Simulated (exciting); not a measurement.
**TiC: 7 runs along one coordinate**

System: TiC (2 atoms in the cell).
Method: Kohn-Sham DFT of a periodic cell, PBE, all-electron LAPW+lo, shipped species files, no spin polarisation (exciting sodium).

The 7 runs differ only in the geometry, by an even scaling of the cell at fixed fractional positions. The structure derives from a Materials Project entry.

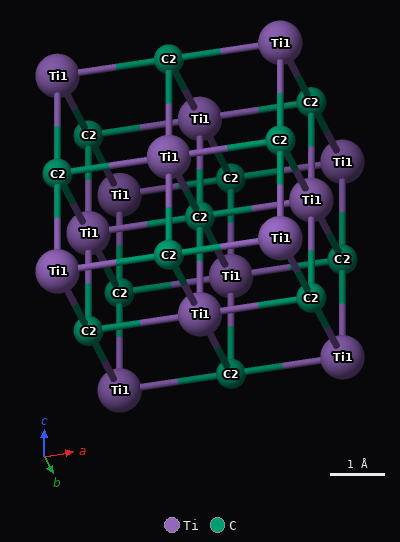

Figure 1. The structure of run 4 (ball-and-stick view of the cell 4 times as large as that of the calculation, set on its symmetry axes, seen at an oblique angle; atoms are numbered from 1 in the order of the input).

## Input of run 4
```
<input>
  <title>TiC</title>
  <structure speciespath="./" tshift="false">
    <crystal scale="1">
      <basevect>0.000000000000 4.092615477534 4.092615477534</basevect>
      <basevect>4.092615477534 0.000000000000 4.092615477534</basevect>
      <basevect>4.092615477534 4.092615477534 0.000000000000</basevect>
    </crystal>
    <species speciesfile="Ti.xml" rmt="2">
      <atom coord="0.000000000000 0.000000000000 0.000000000000"/>
    </species>
    <species speciesfile="C.xml" rmt="1.45">
      <atom coord="0.500000000000 0.500000000000 0.500000000000"/>
    </species>
  </structure>
  <groundstate do="fromscratch" ngridk="11 11 11" rgkmax="7.5" gmaxvr="14" lmaxapw="10" lmaxmat="10" lmaxvr="8" xctype="GGA_PBE" stype="Fermi Dirac" swidth="0.00183747" nempty="14" ValenceRelativity="iora*" epsengy="1e-05" epspot="1e-05" maxscl="60" tforce="true" outputlevel="normal"/>
</input>
```

Command:
```bash
OMP_NUM_THREADS=1 exciting_smp
```

Lattice vectors (Å) and fractional positions of run 4:
```
   0.000000    2.165719    2.165719
   2.165719    0.000000    2.165719
   2.165719    2.165719    0.000000
Ti  0.000000  0.000000  0.000000
C   0.500000  0.500000  0.500000
```

Run 2 has the same physical settings and fractional positions; its lattice vectors (Å) are:
```
   0.000000    2.136449    2.136449
   2.136449    0.000000    2.136449
   2.136449    2.136449    0.000000
```

## Results, with one run withheld

```csv
run,volume per atom (Å³),"free energy per atom, from the lowest run given (meV)"
1,9.548,33.40
2,9.752,?
3,9.955,3.80
4,10.158,0.00
5,10.361,2.62
6,10.564,11.03
7,10.767,24.64
```

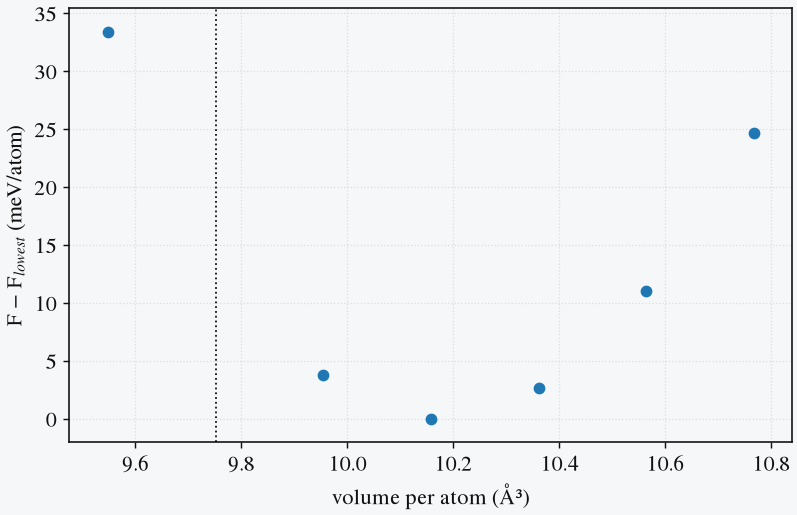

Figure 2. Free energy per atom of the runs given; the dotted line marks run 2.

Fit the runs given and predict run 2.

A cubic polynomial in V^(−2/3) (the Birch–Murnaghan form), fitted to the 6 runs given, misses them by at most 0.01 meV per atom. With x = V^(−2/3) − 0.21245 Å⁻², it reads F = 0.10993 − 427.01 x + 3.946e+05 x² + 14397 x³ (meV per atom). At run 2 it gives 14.63 meV per atom, and the run itself gives 14.66. The fit has its minimum at 10.173 Å³ per atom, where V d²F/dV² gives 251 GPa: the bulk modulus at this level, since symmetry fixes the shape and the positions.

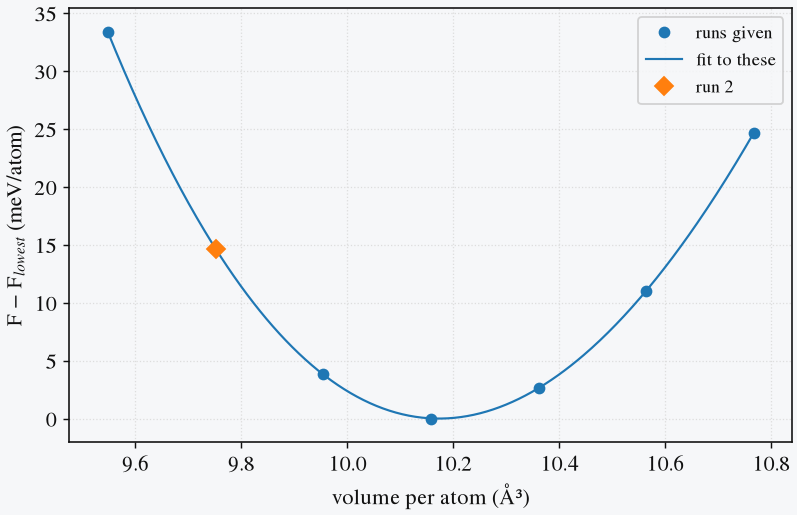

Figure 3. The fit and the withheld run.

## Some lines of the output (run 2)
```
[...]
 Total energy                               :      -891.98239300
 Fermi energy                               :         0.42835326
 DOS at Fermi energy (states/Ha/cell)       :         7.14413719
 Absolute change in total energy   (target) :  0.412314E-04  ( 0.100000E-04)
 Total energy                               :      -891.98239599
 Fermi energy                               :         0.42835324
 DOS at Fermi energy (states/Ha/cell)       :         7.14412801
 Absolute change in total energy   (target) :  0.298697E-05  ( 0.100000E-04)
 Total energy                               :      -891.98239367
 Fermi energy                               :         0.42835323
 DOS at Fermi energy (states/Ha/cell)       :         7.14411550
 Absolute change in total energy   (target) :  0.232496E-05  ( 0.100000E-04)
 Total energy                               :      -891.98239416
 DOS at Fermi energy (states/Ha/cell)       :         7.14411449
```

Wall times with 2 atoms in the input: PBE equation of state (6 runs), 2.2 to 2.7 min each; PBE single point, 2.6 min. They ran on one thread of Arm Neoverse V1. This isn't a like-for-like benchmark. The hosts were shared, so the times are rough.
